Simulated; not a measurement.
Consider Mg8CO8 (cell with a defect).

Input

```
accuracy: low
crystal:
  lattice:
    - [0.0, 4.249, 4.249]
    - [4.249, 0.0, 4.249]
    - [4.249, 4.249, 0.0]
  atoms:
    - { symbol: Mg, position: [0.0, 0.0, 0.0] }
    - { symbol: O, position: [0.25, 0.25, 0.25] }
    - { symbol: Mg, position: [0.0, 0.0, 0.5] }
    - { symbol: O, position: [0.25, 0.25, 0.75] }
    - { symbol: Mg, position: [0.0, 0.5, 0.0] }
    - { symbol: O, position: [0.25, 0.75, 0.25] }
    - { symbol: Mg, position: [0.0, 0.5, 0.5] }
    - { symbol: O, position: [0.25, 0.75, 0.75] }
    - { symbol: Mg, position: [0.5, 0.0, 0.0] }
    - { symbol: O, position: [0.75, 0.25, 0.25] }
    - { symbol: Mg, position: [0.5, 0.0, 0.5] }
    - { symbol: O, position: [0.75, 0.25, 0.75] }
    - { symbol: Mg, position: [0.5, 0.5, 0.0] }
    - { symbol: O, position: [0.75, 0.75, 0.25] }
    - { symbol: Mg, position: [0.5, 0.5, 0.5] }
    - { symbol: O, position: [0.75, 0.75, 0.75] }
    - { symbol: C, position: [0.123013, 0.6225704, 0.1249276], spin: 1.0 }
magnetization:
  spin_polarized: true
basis:
  ecutwfc: 420.0
kpoints:
  mp_grid: { grid: [2, 2, 2] }
hamiltonian:
  xc: pbe
  pseudopotentials: { kind: paw, paw: { folder: soft_1 } }
scf:
  occupations: { method: fermi_dirac, width: 0.02 }
  lower_state_search: "off"
relax:
  f_tol: 0.08
  max_steps: 25
  adjacent_minimum: "off"
output:
  write_density: true
  write_potential: true
  elf: true
  volumetric_format: npy
```

Command:

```sh
dft run input.yaml --threads 2 --pin off --max-ram 5120MiB --backend cpu --events-out ev --progress --plain --runs-dir out
```

The fields are those of the run's last geometry, not of the input's.

The SCF solution may not be the lowest one; PAW files of the earlier set (soft_1); spin-polarised.

Computed with DFT PBE, scalar-relativistic, plane waves, PAW.

**Predict the valence pseudo-density, electron localisation function and spin density between the atoms.**

C–O (1.28 Å): the density is about 2.7 e/Å³ at the midpoint; the ELF peaks at about 0.85 between the atoms.
Mg–O (1.88 Å): ρ is about 0.53 e/Å³ halfway; the ELF peaks at about 0.90 in the valence shell of O, 0.7 Å from its nucleus, and is about 0.35 at the midpoint; an ionic contact with no shared pair.
Mg–C (2.03 Å): ρ is about 0.45 e/Å³ halfway; the ELF peaks at about 0.90 in the valence shell of C, 0.8 Å from its nucleus, and is about 0.60 at the midpoint.
Mg–O (2.01 Å): ρ at the midpoint is about 0.41 e/Å³; the ELF peaks at about 0.85 in the valence shell of O, 0.6 Å from its nucleus, and is about 0.35 at the midpoint; an ionic contact with no shared pair.
The spin density sits on C: +0.4 μB in one cell of 17 atoms, with smaller moments on other sites: O (up to +0.26 μB): with much of the spin spread outside that site. The cell of the calculation (17 atoms) carries 2.0 μB of net spin moment.

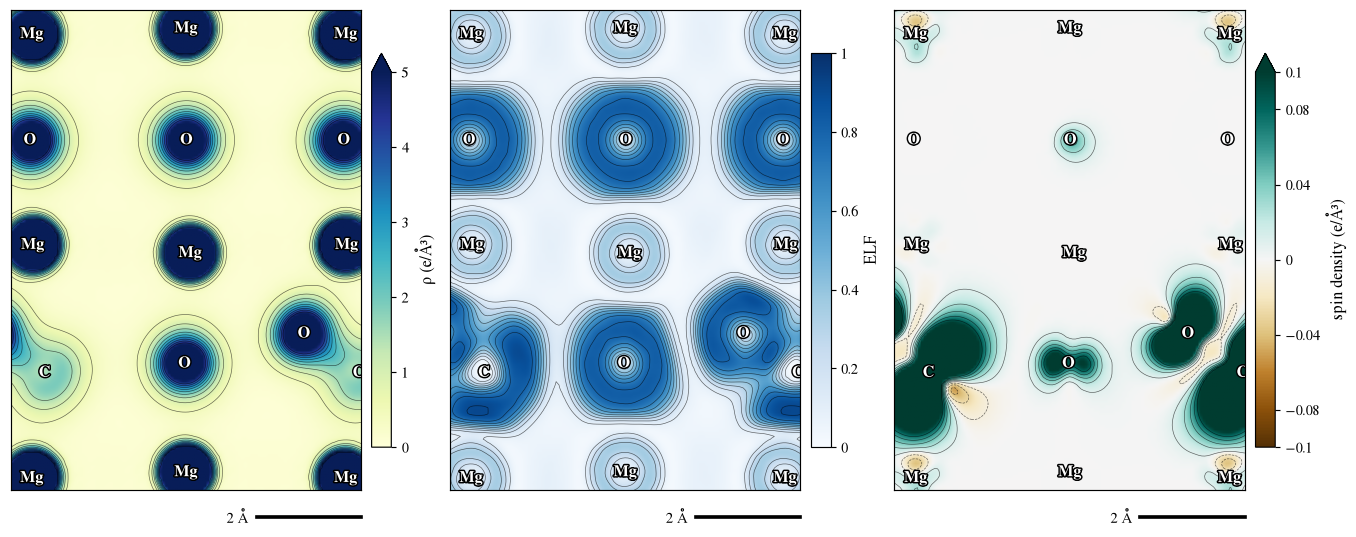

Computed valence pseudo-density, electron localisation function and spin density on the (101̄) plane of the calculation cell, in this order. 

The density is the valence pseudo-density of a PAW calculation; it isn't the true density close to the nuclei.

Timing: the PBE relaxation behind this (17 atoms in its input) took 2 min on 2 threads of Arm Neoverse V2, with a peak memory of 0.9 GiB. The host was shared, so the time is rough. The program was a development build.
